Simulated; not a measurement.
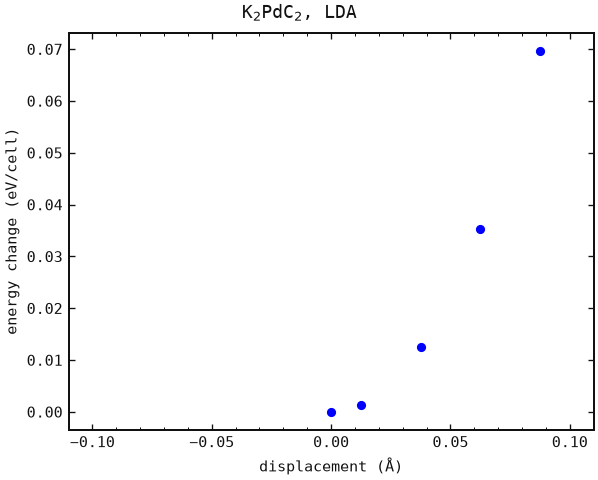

Plotted: energy change against displacement for K₂PdC₂, space group P-3m1 (No. 164).

The given structure:
```xyz
5
Lattice="5.1182 0.0000 0.0000 -2.5591 4.4325 0.0000 0.0000 0.0000 5.2581" Properties=species:S:1:pos:R:3 pbc="T T T"
K     2.5591    1.4775    3.7869
K     0.0000    2.9550    1.4712
Pd    0.0000    0.0000    0.0000
C     0.0000    0.0000    3.2611
C     0.0000    0.0000    1.9971
```

How it was computed, with an electronic-structure code: all atoms of one element of a crystal moved along a line, all else fixed, by plane-wave density functional theory with PAW datasets, free energies less that of the undisturbed cell; scalar-relativistic. Level: LDA, no spin polarisation.

- wave cutoff: 420 eV
- k mesh: 6×6×6
- occupations: Gaussian
- smearing width: 0.05 eV
- k shift: (0, 0, 0) (mesh steps)
- start: as given
- moved element: C
- direction: (0, 0, −1) (Cartesian unit vector)

The points at displacement −0.075, −0.025, 0.05 and 0.1 follow from computed ones by symmetry.

The points at displacement −0.1000 Å, −0.0750 Å, −0.0500 Å, −0.0250 Å, 0.0250 Å, 0.0500 Å, 0.0750 Å and 0.1000 Å are left out of the plot. What values does the calculation give there?

```
displacement (Å)  energy change (eV/cell)
         -0.1000                   0.0915
         -0.0750                   0.0510
         -0.0500                   0.0225
         -0.0250                   0.0056
          0.0250                   0.0056
          0.0500                   0.0225
          0.0750                   0.0510
          0.1000                   0.0915
```

Keep in mind: reference crystal is not relaxed.

Timing: 9 of the runs behind this (LDA single point; inputs of 5 atoms) needed 2.9 to 4.8 s of wall time each (median 4.6 s), on one thread (processor not recorded). The program was a development build.
